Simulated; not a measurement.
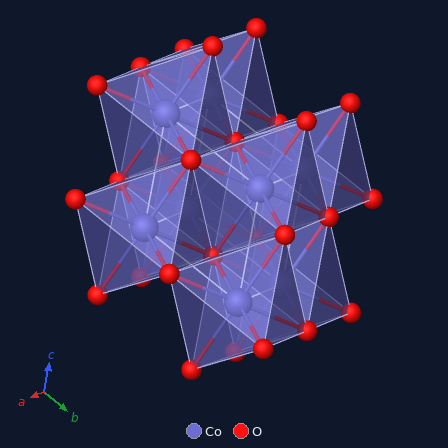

System: CoO, space group I4/mmm (No. 139). The picture shows the cell.

Structure:
```
CELL_PARAMETERS angstrom
-1.50800 1.50800 2.10725
1.50800 -1.50800 2.10725
1.50800 1.50800 -2.10725
ATOMIC_POSITIONS crystal
Co 0.00000 0.00000 0.00000
O 0.50000 0.50000 0.00000
```

Input of one of the runs behind the figure:
```
crystal:
  lattice:
    - [-1.5080001529, 1.5080001529, 2.1072499549]
    - [1.5080001529, -1.5080001529, 2.1072499549]
    - [1.5080001529, 1.5080001529, -2.1072499549]
  atoms:
    - { symbol: Co, position: [0.0, 0.0, 0.0], spin: 3.0 }
    - { symbol: O, position: [0.5, 0.5, 0.0] }
basis:
  ecutwfc: 420
kpoints:
  mp_grid: { grid: [20, 20, 20] }
hamiltonian:
  xc: pbesol
scf:
  occupations: { method: gaussian, width: 0.1 }
  lower_state_search: "off"
output:
  forces: true
  stress: true
  eigenvalues: true
  populations: true
magnetization:
  spin_polarized: true
relax:
  adjacent_minimum: "off"
  f_tol: 0.01
  max_steps: 60
  cell: { stress_tol: 0.05 }
```

Launched with:
```bash
dft run input.yaml --threads 1 --pin off --max-ram 2560MiB --backend cpu --events-out ev --progress --plain --runs-dir out
```

How it was computed, with an electronic-structure code: several magnetic starts of one crystal ranked with cell and atoms relaxed in each order, signs over the magnetic atoms (u up, d down); plane-wave DFT of a periodic cell. Level: PBEsol.

```csv
setting,value
cell charge,0 e
exact exchange fraction,0
dispersion correction,none
potentials,PAW default
wave cutoff,420 eV
k mesh,20x20x20
k shift,none
occupation rule,Gaussian
occupation width,0.1 eV
```

What does the calculation give for the energy above the lowest of each magnetic start? The cases: non-magnetic; ferromagnetic.

Among these starts the lowest is ferromagnetic; non-magnetic is 121 meV/atom higher.

```json
{"magnetic start": "non-magnetic", "energy above the lowest (meV/atom)": "121", "largest site moment (μB)": "0.00", "final order": "non-magnetic"}
{"magnetic start": "ferromagnetic", "energy above the lowest (meV/atom)": "0", "largest site moment (μB)": "2.34", "final order": "ferromagnetic"}
```

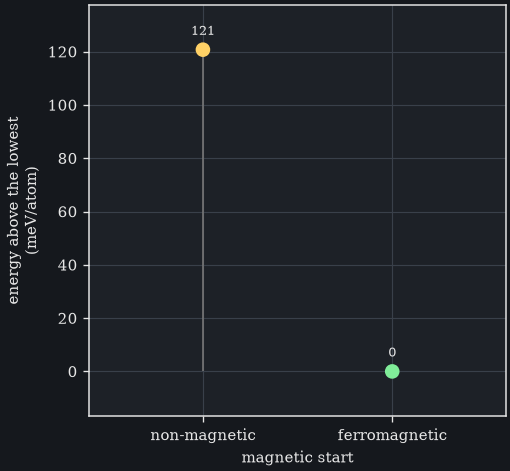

Time and hardware: of two timed runs behind this (PBEsol cell relaxation; inputs of 2 atoms), the shorter took 2.1 min of wall time and the longer 3.5 min, on one thread of Intel Xeon at 2.7 GHz. The hosts were shared with other jobs. The program was a development build.
